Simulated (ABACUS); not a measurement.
**CsI: 7 runs along one coordinate**

System: CsI (2 atoms in the cell).
Method: Kohn-Sham DFT of a periodic cell, PBE, spin-orbit coupling, PseudoDojo NC FR 0.4 PBE standard, no spin polarisation (ABACUS 3.10.1).

The 7 runs differ only in the geometry, by an even scaling of the cell at fixed fractional positions. The structure derives from an entry of the Crystallography Open Database.

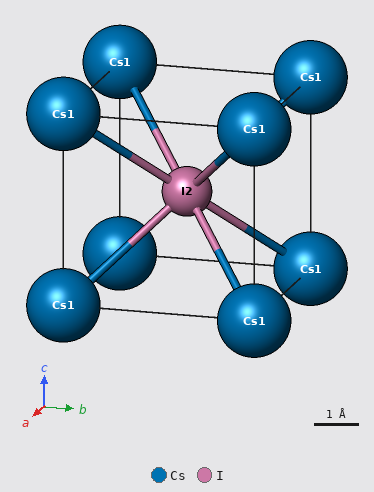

Figure 1. The structure of run 4 (ball-and-stick view of the cell of the calculation, seen slightly off an axis; atoms are numbered from 1 in the order of the input).

## Input file of run 4
```
INPUT_PARAMETERS
suffix              CsI
calculation         scf
basis_type          lcao
pseudo_dir          ./
orbital_dir         ./
latname             sc
symmetry            0
dft_functional      pbe
ecutwfc             100
pseudo_rcut         10
nspin               4
nbands              24
ks_solver           genelpa
smearing_method     fd
smearing_sigma      0.00367493
scf_thr             1e-07
scf_nmax            100
mixing_type         broyden
mixing_beta         0.4
cal_force           1
cal_stress          1
noncolin            0
lspinorb            1
out_mul             1
```

## File STRU of run 4
```
ATOMIC_SPECIES
Cs 132.9055 Cs.upf
I 126.9045 I.upf

NUMERICAL_ORBITAL
Cs_confined-atom_10au_3s2p2d.orb
I_confined-atom_8au_2s2p1d.orb

LATTICE_CONSTANT
8.6298122933

ATOMIC_POSITIONS
Direct

Cs
0.0
1
0.0000000000 0.0000000000 0.0000000000 1 1 1

I
0.0
1
0.5000000000 0.5000000000 0.5000000000 1 1 1
```

## File KPT of run 4
```
K_POINTS
0
Gamma
4 4 4 0 0 0
```

Command:
```bash
OMP_NUM_THREADS=1 mpirun -np 4 abacus > log
```

Lattice vectors (Å) and fractional positions of run 4:
```
   4.566700    0.000000    0.000000
   0.000000    4.566700    0.000000
   0.000000    0.000000    4.566700
Cs  0.000000  0.000000  0.000000
I   0.500000  0.500000  0.500000
```

Run 3 differs from it as follows:
```diff
-8.6298122933
+8.5718923448
```

## Results, with one run withheld

| run | volume per atom (Å³) | free energy per atom, from the lowest run given (meV) | pressure (GPa) | gap on the mesh (eV) |
| --- | --- | --- | --- | --- |
| 1 | 44.762 | 32.96 | 1.95 | 3.80 |
| 2 | 45.714 | 22.59 | 1.55 | 3.80 |
| 3 | 46.666 | ? | ? | ? |
| 4 | 47.619 | 8.37 | 0.87 | 3.68 |
| 5 | 48.571 | 4.05 | 0.59 | 3.62 |
| 6 | 49.523 | 1.31 | 0.34 | 3.57 |
| 7 | 50.476 | 0.00 | 0.11 | 3.51 |

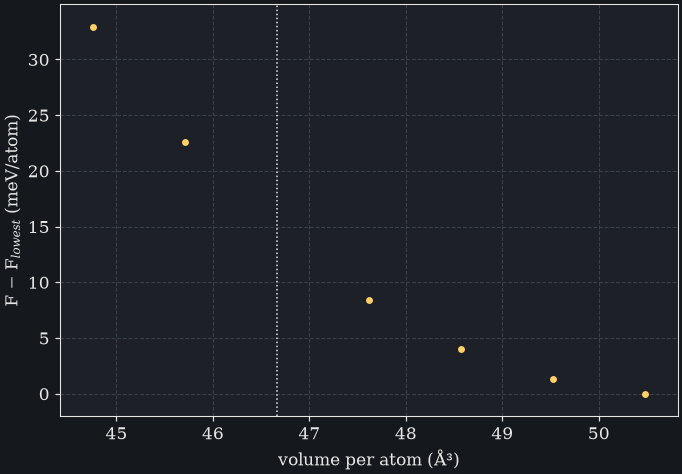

Figure 2. Free energy per atom of the runs given; the dotted line marks run 3.

Fit the runs given and predict run 3.

A cubic polynomial in V^(−2/3) (the Birch–Murnaghan form), fitted to the 6 runs given, misses them by at most 0.01 meV per atom. With x = V^(−2/3) − 0.07602 Å⁻², it reads F = 7.8818 + 4953.3 x + 7.8032e+05 x² + 5.9194e+06 x³ (meV per atom). At run 3 it gives 14.48 meV per atom, and the run itself gives 14.48. The slope of the fit gives a pressure −dF/dV of 1.19 GPa there, and the run prints 1.19 GPa. The fit has no minimum inside this range. The gap on the mesh goes, without turning, from 3.80 eV in run 1 to 3.51 eV in run 7; run 3 has 3.74 eV. These are gaps of this functional on this mesh, which can miss the band edges; they aren't the measured gap.

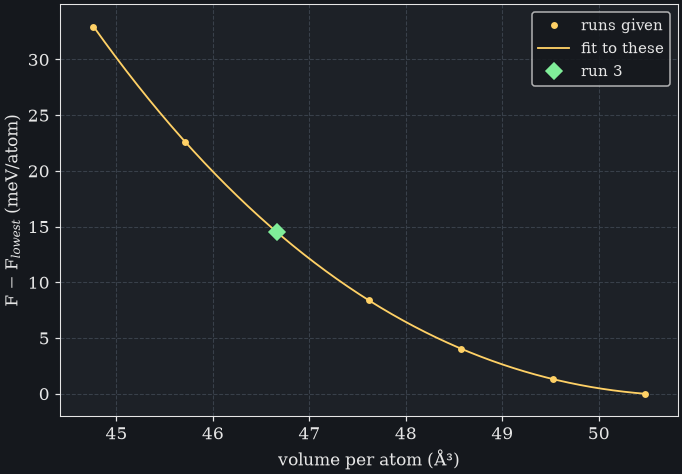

Figure 3. The fit and the withheld run.

## Some lines of the output (run 3)
```
[...]
 E_Fermi        0.3277620216         4.4594310815
 E_Fermi        0.4543474897         6.1817147323
 E_Fermi        0.4530911304         6.1646210862
 E_Fermi        0.4530749492         6.1644009308
 E_Fermi        0.4531539003         6.1654751147
 E_Fermi        0.4531236461         6.1650634862
 E_Fermi        0.4531258133         6.1650929720
 E_Fermi        0.4531238046         6.1650656415
 E_KS(sigma->0) -72.8898151342       -991.7168119919
 E_Fermi        0.4531237014         6.1650642379
 final etot is -991.71681199 eV
 EFERMI = 6.1650642379 eV
 TOTAL-PRESSURE: 11.907113 KBAR
 !FINAL_ETOT_IS -991.7168119918987941 eV
```

Notes: Points of doubt noted for this run: home made orbitals.

Time and hardware: 7 timed runs behind this (PBE equation of state with spin-orbit coupling; inputs of 2 atoms) took 19 to 23 s of wall time each (median 21 s), on 4 MPI ranks of Intel Xeon Platinum 8488C (Sapphire Rapids). The hosts were shared with other jobs, which can slow a run.
